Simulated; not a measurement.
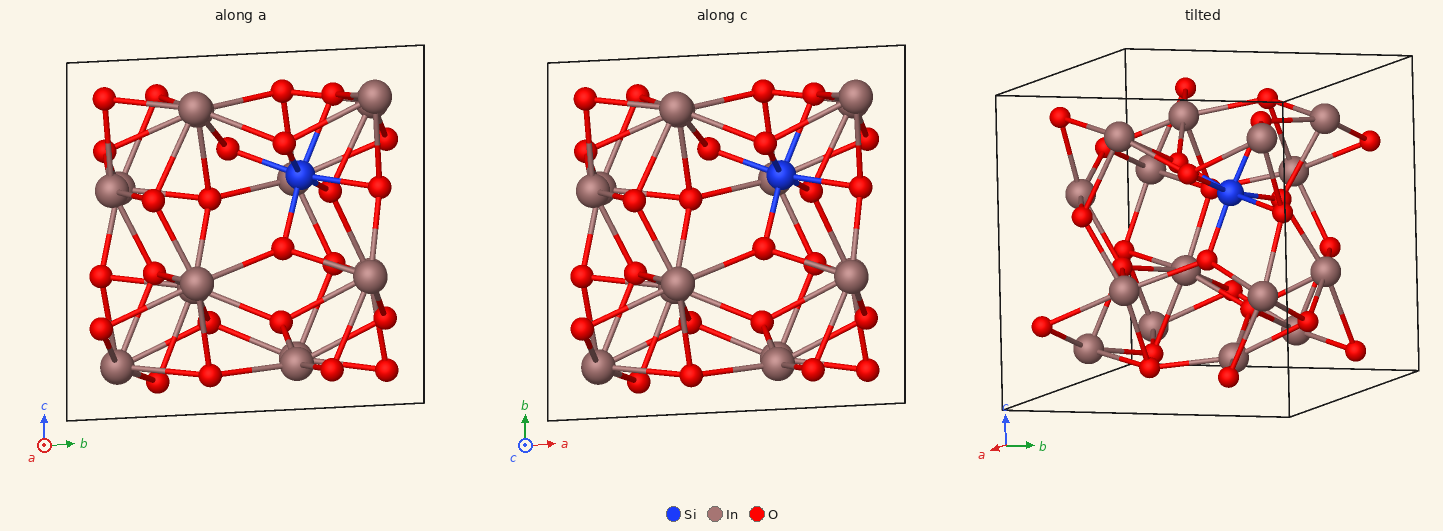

A ball-and-stick rendering, viewed along the a axis, along the c axis and slightly off an axis. Atoms at the boundary of the simulation cell (the box) are drawn once for each face, edge or corner they touch. Cell: a = 8.102 Å, b = 8.102 Å, c = 8.102 Å, α = 86.97°, β = 86.97°, γ = 86.97°.

Caption:

The compound is In₁₅SiO₂₄. The atoms follow space group R3 (No. 146); the Bravais lattice is rhombohedral (trigonal R). The cell comprises 1 formula unit: 15 In, 1 Si, 24 O. The neighbours of Si are six O in a distorted octahedral arrangement at about 1.8 to 2.0 Å. Counting contacts within bonding distance, the coordination numbers are In 5 to 6 (mean 5.8) and O 3 to 4 (mean 3.9). The bonds build a three-dimensional framework.

Its origin is a structure listed in the Materials Project, repeated into a supercell with a point defect put in. The atoms were relaxed in a fixed cell with DFT PBE, scalar-relativistic, plane waves, PAW.

Cost: the PBE relaxation behind this (40 atoms in its input) took 25 s on 8 threads of Arm Neoverse V1, with a peak memory of 1.5 GiB. The host was shared, so the time is rough. The program was a development build.
